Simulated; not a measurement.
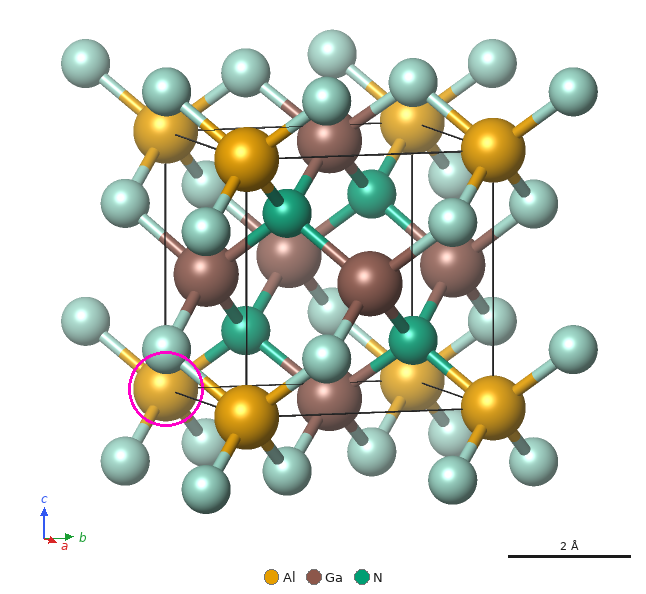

The image is a ball-and-stick drawing of a crystal, viewed slightly off an axis. The conventional unit cell is drawn as a box. Atoms outside the box are added where they are bonded to one inside, in fainter colours.

The cell is given by a = 4.279 Å, b = 4.279 Å, c = 4.279 Å, α = 90.00°, β = 90.00°, γ = 90.00°.

Sticks mark Al–N up to 2.28 Å, Ga–N up to 2.35 Å (cut-off distances).

Determine the stoichiometry.

Answer. AlGa₃N₄. The cell holds 1 Al, 3 Ga, 4 N, counting shared atoms by their share.

Which atom does the ring mark, and what are its neighbours?

Answer. It is the only aluminium atom in the cell, bonded to four N in a tetrahedral arrangement at about 1.8 Å.

Give the space group.

Answer. P-43m (No. 215), with Al on 1a, Ga on 3c and N on 4e.

In how many dimensions do the bonds extend?

Answer. The bonds build a three-dimensional framework.

The initial geometry was a structure listed in the Materials Project. The cell was then strained or its atoms displaced on purpose. The atoms were relaxed in a fixed cell with the program, DFT r2SCAN, scalar-relativistic, plane waves, PAW.

At this level of theory the run's own cell isn't at rest (compressed, at 33 GPa), so its distances can differ from those at equilibrium, the more so the softer the solid.

The r2SCAN relaxation behind this (8 atoms in its input) took 40 s on 2 threads of Intel Xeon at 2.5 GHz (Skylake/Cascade Lake), with a peak memory of 0.52 GiB. Launch command: `dft run input.yaml --threads 2 --pin off --max-ram 5120MiB --backend cpu --events-out ev --progress --plain --runs-dir out`. The host was shared, so the time is rough. The program was a development build.
